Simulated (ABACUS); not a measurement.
## Electronic-structure run, with input and output: CsI

System: CsI (Pm-3m, 2 atoms in the cell).
Method: Kohn-Sham DFT of a periodic cell, PBEsol, GBRV ultrasoft 1.5 PBEsol, no spin polarisation (ABACUS 3.10.1).

The structure derives from an entry of the Crystallography Open Database. It belongs to a series of runs on one base structure; here: bands on the converged density.

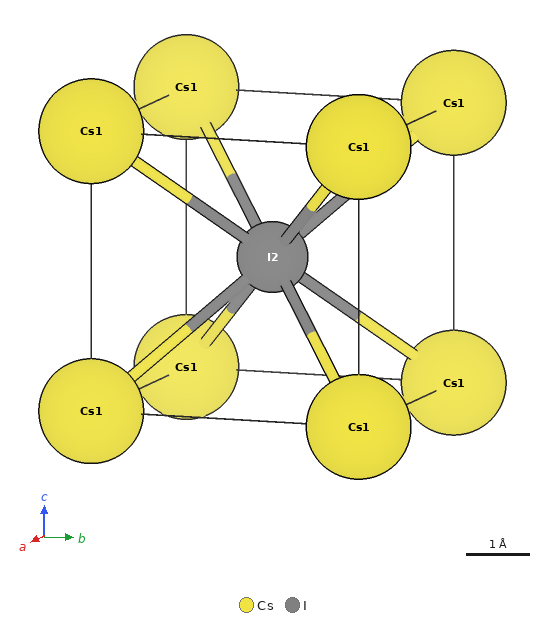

*The structure as given in the input (ball-and-stick view of the cell of the calculation, seen slightly off an axis; atoms are numbered from 1 in the order of the input).*

## Key numbers

- outcome: converged
- space group (tolerance 0.01 Å): Pm-3m (221)
- electrons treated: 16
- Fermi energy of the self-consistent step: 5.131 eV
- gap on the band path: 3.71 eV
- hardware: 4 threads of Intel Xeon (Sapphire Rapids), 16 GiB of memory available, shared host
- wall time: 7.7 s (CPU time 30 s)
- peak memory: 1.1 GiB

## The input
```
INPUT_PARAMETERS
suffix              CsI
calculation         nscf
basis_type          pw
pseudo_dir          ./
symmetry            -1
dft_functional      pbesol
ecutwfc             40.0
pseudo_rcut         10
nspin               1
nbands              18
ks_solver           dav
smearing_method     fd
smearing_sigma      0.00367493
scf_thr             1e-08
scf_nmax            100
mixing_type         broyden
mixing_beta         0.7
ecutrho             320.0
init_chg            file
pw_diag_thr         1e-07
out_band            1
kpar                4
```

## File STRU
```
ATOMIC_SPECIES
Cs 132.9055 cs_pbesol_v1.uspp.F.UPF
I 126.9045 i_pbesol_v1.uspp.F.UPF

LATTICE_CONSTANT
1.8897261246

LATTICE_VECTORS
4.5667000000 0.0000000000 0.0000000000
0.0000000000 4.5667000000 0.0000000000
0.0000000000 0.0000000000 4.5667000000

ATOMIC_POSITIONS
Cartesian

Cs
0.0
1
0.0000000000 0.0000000000 0.0000000000 1 1 1

I
0.0
1
2.2833500000 2.2833500000 2.2833500000 1 1 1
```

## File KPT
```
K_POINTS
8
Line
0.00000000 0.00000000 0.00000000 10 // G
0.00000000 0.50000000 0.00000000 10 // X
0.50000000 0.50000000 0.00000000 10 // M
0.00000000 0.00000000 0.00000000 10 // G
0.50000000 0.50000000 0.50000000 10 // R
0.00000000 0.50000000 0.00000000 1 // X
0.50000000 0.50000000 0.00000000 10 // M
0.50000000 0.50000000 0.50000000 1 // R
```

Run as:
```bash
OMP_NUM_THREADS=1 mpirun -np 4 abacus > log
```

## Output
```
ABACUS v3.10.1

               Atomic-orbital Based Ab-initio Computation at UStc

 ------------------------------------------------------------------------------------

 READING GENERAL INFORMATION
                           global_out_dir = OUT.CsI/
                           global_in_card = INPUT
                               pseudo_dir = ./
                              orbital_dir =
                                    DSIZE = 4
                                    GSIZE = 1

 READING UNITCELL INFORMATION
                                    ntype = 2
                  lattice constant (Bohr) = 1.88973
              lattice constant (Angstrom) = 1

 READING ATOM TYPE 1
                               atom label = Cs
                      L=0, number of zeta = 1
                      L=1, number of zeta = 1
                      L=2, number of zeta = 1
             number of atom for this type = 1

 READING ATOM TYPE 2
                               atom label = I
                      L=0, number of zeta = 1
                      L=1, number of zeta = 1
                      L=2, number of zeta = 1
             number of atom for this type = 1

                        TOTAL ATOM NUMBER = 2
CARTESIAN COORDINATES ( UNIT =       1.889726124600 Bohr ).
    atom                   x                   y                   z     mag                  vx                  vy                  vz
tauc_Cs1            0.0000000000        0.0000000000        0.0000000000  0.0000        0.0000000000        0.0000000000        0.0000000000
tauc_I1            2.2833500000        2.2833500000        2.2833500000  0.0000        0.0000000000        0.0000000000        0.0000000000

                          Volume (Bohr^3) = 642.694
                             Volume (A^3) = 95.2373

 Lattice vectors: (Cartesian coordinate: in unit of a_0)
              +4.5667                  +0                  +0
                   +0             +4.5667                  +0
                   +0                  +0             +4.5667
 Reciprocal vectors: (Cartesian coordinate: in unit of 2 pi/a_0)
            +0.218977                  -0                  +0
                   -0           +0.218977                  -0
                   +0                  -0           +0.218977
 The esolver type has been set to : ksdft_pw

                PAO radial cut off (Bohr) = 10

 Read in pseudopotential file is cs_pbesol_v1.uspp.F.UPF
                     pseudopotential type = US
          exchange-correlation functional = PBEsol
                 nonlocal core correction = 1
                        valence electrons = 9
                                     lmax = 2
                           number of zeta = 5
                     number of projectors = 6
                           L of projector = 0
                           L of projector = 0
                           L of projector = 1
                           L of projector = 1
                           L of projector = 2
                           L of projector = 2
 XC functional updated to : pbesol
          exchange-correlation functional = PBESOL
                PAO radial cut off (Bohr) = 10

 Read in pseudopotential file is i_pbesol_v1.uspp.F.UPF
                     pseudopotential type = US
          exchange-correlation functional = PBEsol
                 nonlocal core correction = 1
                        valence electrons = 7
                                     lmax = 2
                           number of zeta = 2
                     number of projectors = 6
                           L of projector = 0
                           L of projector = 0
                           L of projector = 1
                           L of projector = 1
                           L of projector = 2
                           L of projector = 2
 XC functional updated to : pbesol
          exchange-correlation functional = PBESOL
     initial pseudo atomic orbital number = 17

 SETUP THE ELECTRONS NUMBER
            electron number of element Cs = 9
      total electron number of element Cs = 9
             electron number of element I = 7
       total electron number of element I = 7
            AUTOSET number of electrons:  = 16
                           occupied bands = 8
                                   NBANDS = 18
                                   NLOCAL = 18

%%%%%%%%%%%%%%%%%%%%%%%%%%%%%%%%%%%%%%%%%%%%%%%%%%%%%%%%%%%%%%%%%%%%%%%%%%%%%%%%%%%%%%%%%%%%%%%%%%%%%%%%%%
 Warning: the number of valence electrons in pseudopotential > 1 for Cs: [Xe] 6s1
 Pseudopotentials with additional electrons can yield (more) accurate outcomes, but may be less efficient.
 If you're confident that your chosen pseudopotential is appropriate, you can safely ignore this warning.
%%%%%%%%%%%%%%%%%%%%%%%%%%%%%%%%%%%%%%%%%%%%%%%%%%%%%%%%%%%%%%%%%%%%%%%%%%%%%%%%%%%%%%%%%%%%%%%%%%%%%%%%%%

 SETUP THE PLANE WAVE BASIS
 energy cutoff for charge/potential (unit:Ry) = 160
            fft grid for charge/potential = [ 36, 36, 36 ]
                        fft grid division = [ 1, 1, 1 ]
        big fft grid for charge/potential = [ 50, 50, 50 ]
                                     nbxx = 125000
                                     nrxx = 46656

 SETUP PLANE WAVES FOR CHARGE/POTENTIAL
                    number of plane waves = 21975
                         number of sticks = 949

 PARALLEL PW FOR CHARGE/POTENTIAL
     PROC   COLUMNS(POT)             PW
        1            949          21975
 --------------- sum -------------------
        1            949          21975
                            number of |g| = 254
                                  max |g| = 14.4332
                                  min |g| = 0

 energy cutoff for dense charge/potential (unit:Ry) = 320
      fft grid for dense charge/potential = [ 50, 50, 50 ]
                                     nrxx = 125000

 SETUP PLANE WAVES FOR dense CHARGE/POTENTIAL
                    number of plane waves = 62213
                         number of sticks = 1893

 PARALLEL PW FOR dense CHARGE/POTENTIAL
     PROC   COLUMNS(POT)             PW
        1           1893          62213
 --------------- sum -------------------
        1           1893          62213
                            number of |g| = 506
                                  max |g| = 28.9143
                                  min |g| = 0

----------- Double Check Mixing Parameters Begin ------------
mixing_type: broyden
mixing_beta: 0.7
mixing_gg0: 1
mixing_gg0_min: 0.1
mixing_ndim: 8
----------- Double Check Mixing Parameters End ------------

 SETUP K-POINTS
                                    nspin = 1
                                   nkstot = 62
K-POINTS DIRECT COORDINATES
 KPOINTS    DIRECT_X    DIRECT_Y    DIRECT_Z  WEIGHT
       1  0.00000000  0.00000000  0.00000000  1.0000
       2  0.00000000  0.05000000  0.00000000  1.0000
       3  0.00000000  0.10000000  0.00000000  1.0000
       4  0.00000000  0.15000000  0.00000000  1.0000
       5  0.00000000  0.20000000  0.00000000  1.0000
       6  0.00000000  0.25000000  0.00000000  1.0000
       7  0.00000000  0.30000000  0.00000000  1.0000
       8  0.00000000  0.35000000  0.00000000  1.0000
       9  0.00000000  0.40000000  0.00000000  1.0000
      10  0.00000000  0.45000000  0.00000000  1.0000
      11  0.00000000  0.50000000  0.00000000  1.0000
      12  0.05000000  0.50000000  0.00000000  1.0000
      13  0.10000000  0.50000000  0.00000000  1.0000
      14  0.15000000  0.50000000  0.00000000  1.0000
      15  0.20000000  0.50000000  0.00000000  1.0000
      16  0.25000000  0.50000000  0.00000000  1.0000
      17  0.30000000  0.50000000  0.00000000  1.0000
      18  0.35000000  0.50000000  0.00000000  1.0000
      19  0.40000000  0.50000000  0.00000000  1.0000
      20  0.45000000  0.50000000  0.00000000  1.0000
      21  0.50000000  0.50000000  0.00000000  1.0000
      22  0.45000000  0.45000000  0.00000000  1.0000
      23  0.40000000  0.40000000  0.00000000  1.0000
      24  0.35000000  0.35000000  0.00000000  1.0000
      25  0.30000000  0.30000000  0.00000000  1.0000
      26  0.25000000  0.25000000  0.00000000  1.0000
      27  0.20000000  0.20000000  0.00000000  1.0000
      28  0.15000000  0.15000000  0.00000000  1.0000
      29  0.10000000  0.10000000  0.00000000  1.0000
      30  0.05000000  0.05000000  0.00000000  1.0000
[... 32 further k points ...]

           k-point number in this process = 16
       minimum distributed K point number = 15

[... K-POINTS CARTESIAN COORDINATES: 16 rows ...]

[... K-POINTS DIRECT COORDINATES: 16 rows ...]

 SETUP PLANE WAVES FOR WAVE FUNCTIONS
     energy cutoff for wavefunc (unit:Ry) = 40
              fft grid for wave functions = [ 36, 36, 36 ]
                    number of plane waves = 3287
                         number of sticks = 277

 PARALLEL PW FOR WAVE FUNCTIONS
     PROC   COLUMNS(POT)             PW
        1            277           3287
 --------------- sum -------------------
        1            277           3287

 SETUP NONLOCAL PSEUDOPOTENTIALS IN PLANE WAVE BASIS
 Cs non-local projectors:
 projector 1 L=0
 projector 2 L=0
 projector 3 L=1
 projector 4 L=1
 projector 5 L=2
 projector 6 L=2
 I non-local projectors:
 projector 1 L=0
 projector 2 L=0
 projector 3 L=1
 projector 4 L=1
 projector 5 L=2
 projector 6 L=2
      TOTAL NUMBER OF NONLOCAL PROJECTORS = 36

 Init Non-Local PseudoPotential table :
 Init Non-Local-Pseudopotential done.

                                     npwx = 2777

 Make real space PAO into reciprocal space.
       max mesh points in Pseudopotential = 771
     dq(describe PAO in reciprocal space) = 0.01
                                    max q = 763

 number of pseudo atomic orbitals for Cs is 5
WARNING: norm of atomic wavefunction # 3 of atomic type Cs is 0.93443, renormalized
WARNING: norm of atomic wavefunction # 4 of atomic type Cs is 0.980948, renormalized
WARNING: norm of atomic wavefunction # 5 of atomic type Cs is 0.879656, renormalized

 number of pseudo atomic orbitals for I is 2
WARNING: norm of atomic wavefunction # 2 of atomic type I is 0.99999, renormalized

 -------------------------------------------
 NONSELF-CONSISTENT
 -------------------------------------------
                                 init_chg = file
 try to read charge from file
 Read in the charge density: OUT.CsI//CsI-CHARGE-DENSITY.restart

 PW ALGORITHM --------------- ION=   1  ELEC=   1--------------------------------
 k(1/62) Iter steps (avg)=30 threshold=1e-07
 k(2/62) Iter steps (avg)=27 threshold=1e-07
 k(3/62) Iter steps (avg)=26 threshold=1e-07
 k(4/62) Iter steps (avg)=19 threshold=1e-07
 k(5/62) Iter steps (avg)=15 threshold=1e-07
 k(6/62) Iter steps (avg)=22 threshold=1e-07
 k(7/62) Iter steps (avg)=15 threshold=1e-07
 k(8/62) Iter steps (avg)=15 threshold=1e-07
 k(9/62) Iter steps (avg)=14 threshold=1e-07
 k(10/62) Iter steps (avg)=15 threshold=1e-07
 k(11/62) Iter steps (avg)=16 threshold=1e-07
 k(12/62) Iter steps (avg)=15 threshold=1e-07
 k(13/62) Iter steps (avg)=15 threshold=1e-07
 k(14/62) Iter steps (avg)=14 threshold=1e-07
 k(15/62) Iter steps (avg)=14 threshold=1e-07
 k(16/62) Iter steps (avg)=14 threshold=1e-07
[... levels at 16 k points of this process ...]

 Density error is 0.00000000000
                          Error Threshold = 1.00000000000e-07
----------------------------------------------------------
     Energy           Rydberg                 eV
----------------------------------------------------------
 E_KohnSham     -128.2478222057      -1744.9011380878
 E_KS(sigma->0) -128.2478222057      -1744.9011380878
 E_Harris       -128.2478222057      -1744.9011380878
 E_band         -4.4595902615        -60.6758383019
 E_one_elec     -3.9214309796        -53.3538056358
 E_Hartree      8.1223630982         110.5104193605
 E_xc           -77.9988325194       -1061.2285596117
 E_Ewald        -54.4499218049       -740.8291922007
 E_entropy(-TS) -0.0000000000        -0.0000000000
 E_descf        0.0000000000         0.0000000000
 E_exx          0.0000000000         0.0000000000
 E_Fermi        0.4046375802         5.5053767156
----------------------------------------------------------

 charge density convergence is achieved
 final etot is -1744.9011381 eV
 EFERMI = 5.5053767156 eV

 STATE ENERGY(eV) AND OCCUPATIONS    NSPIN == 1
 1/16 kpoint (Cartesian) = 0.0000 0.0000 0.0000 (2777 pws)
       1       -17.3440      0.0322581
       2       -7.68578      0.0322581
       3       -4.02147      0.0322581
       4       -4.02147      0.0322581
       5       -4.02147      0.0322581
       6        2.92194      0.0322581
       7        2.92194      0.0322581
       8        2.92194      0.0322581
       9        6.72288    8.58077e-13
      10        7.10873    3.82053e-16
      11        7.10873    3.82052e-16
      12        10.7765    5.30171e-48
      13        10.7765    5.30171e-48
      14        10.7765    5.30170e-48
      15        13.2210    3.10102e-69
      16        13.2210    3.10100e-69
      17        14.5541    8.18046e-81
      18        14.5541    8.18039e-81

 2/16 kpoint (Cartesian) = 0.0000 0.010949 0.0000 (2765 pws)
       1       -17.3434      0.0322581
       2       -7.68592      0.0322581
       3       -4.02580      0.0322581
       4       -4.01989      0.0322581
       5       -4.01989      0.0322581
       6        2.86795      0.0322581
       7        2.91836      0.0322581
       8        2.91836      0.0322581
       9        6.78732    2.36503e-13
      10        7.12383    2.82450e-16
      11        7.16501    1.23944e-16
      12        10.7629    6.95543e-48
      13        10.7629    6.95543e-48
      14        10.7880    4.21034e-48
      15        12.9907    3.10527e-67
      16        13.2553    1.56085e-69
      17        14.6103    2.65506e-81
      18        14.6103    2.65504e-81

 3/16 kpoint (Cartesian) = 0.0000 0.021898 0.0000 (2765 pws)
       1       -17.3416      0.0322581
       2       -7.68637      0.0322581
       3       -4.03813      0.0322581
       4       -4.01529      0.0322581
       5       -4.01529      0.0322581
       6        2.72062      0.0322581
       7        2.90791      0.0322581
       8        2.90791      0.0322581
       9        6.96261    7.10058e-15
      10        7.16895    1.14559e-16
      11        7.33446    4.18252e-18
      12        10.7280    1.39737e-47
      13        10.7280    1.39737e-47
      14        10.8222    2.12394e-48
      15        12.5342    2.86242e-63
      16        13.3581    2.00029e-70
      17        14.5935    3.71854e-81
      18        14.5935    3.71842e-81

 4/16 kpoint (Cartesian) = 0.0000 0.032846 0.0000 (2761 pws)
       1       -17.3389      0.0322581
       2       -7.68720      0.0322581
       3       -4.05666      0.0322581
       4       -4.00810      0.0322581
       5       -4.00810      0.0322581
       6        2.51323      0.0322581
       7        2.89148      0.0322581
       8        2.89148      0.0322581
       9        7.21344    4.70514e-17
      10        7.24348    2.58002e-17
      11        7.61068    1.66806e-20
      12        10.6860    3.23693e-47
      13        10.6860    3.23693e-47
      14        10.8780    6.96115e-49
      15        12.0370    5.97130e-59
      16        13.5270    6.82285e-72
      17        14.1603    2.15244e-77
      18        14.1603    2.15243e-77

 5/16 kpoint (Cartesian) = 0.0000 0.043795 0.0000 (2773 pws)
       1       -17.3354      0.0322581
       2       -7.68845      0.0322581
       3       -4.07882      0.0322581
       4       -3.99900      0.0322581
       5       -3.99900      0.0322581
       6        2.28009      0.0322581
       7        2.87054      0.0322581
       8        2.87054      0.0322581
       9        7.34624    3.30421e-18
      10        7.51680    1.09053e-19
      11        7.96794    1.31556e-23
      12        10.6528    6.28617e-47
      13        10.6528    6.28616e-47
      14        10.9532    1.54610e-49
      15        11.5479    1.05731e-54
      16        13.6856    2.86095e-73
      17        13.6856    2.86094e-73
      18        13.7461    8.52711e-74

 6/16 kpoint (Cartesian) = 0.0000 0.054744 0.0000 (2737 pws)
       1       -17.3315      0.0322581
       2       -7.69012      0.0322581
       3       -4.10188      0.0322581
       4       -3.98884      0.0322581
       5       -3.98884      0.0322581
       6        2.04832      0.0322581
       7        2.84701      0.0322581
       8        2.84701      0.0322581
       9        7.47507    2.51245e-19
      10        7.86169    1.10140e-22
      11        8.36860    4.35531e-27
      12        10.6413    7.91166e-47
      13        10.6413    7.91166e-47
      14        11.0444    2.49526e-50
      15        11.0838    1.13548e-50
      16        13.2346    2.36165e-69
      17        13.2346    2.36163e-69
      18        13.8417    1.25886e-74

[... levels at 10 further k points ...]

 --------------------------------------------
 !FINAL_ETOT_IS -1744.901138087772 eV
 --------------------------------------------

 Output bands in file: OUT.CsI/BANDS_1.dat
```
